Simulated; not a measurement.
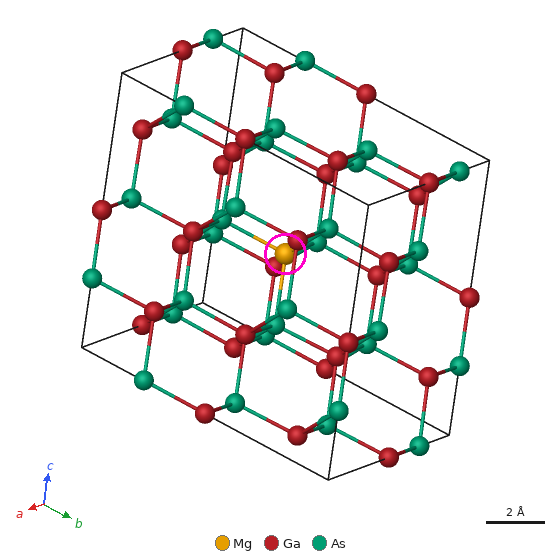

The figure gives a ball-and-stick picture of the atoms, viewed slightly off an axis. The supercell is outlined; an atom on or near a face, edge or corner is repeated at each equivalent position. The host is GaAs, in a cell of 32 sites, and the cell is neutral. A ring marks the defect's site.

Q: What defect is present?

A: Magnesium on a gallium site (a substitutional impurity). It is bonded to four As in a tetrahedral arrangement at about 2.5 Å.

The calculation used DFT PBEsol, scalar-relativistic, plane waves, PAW, with an energy cutoff of 420 eV, k-points on a 3×3×3 grid, Gaussian smearing of 0.02 eV, collinear spins.

Q: Does the defective cell carry a moment?

A: No net moment in this solution.

The atoms were relaxed in the host's cell with DFT PBEsol, scalar-relativistic, plane waves, PAW.

Cost: the PBEsol relaxation behind this (32 atoms in its input) took 48 min of wall time on 4 threads of Arm Neoverse N1, with a peak memory of 6.1 GiB. The machine was shared with other jobs. The program was a development build.
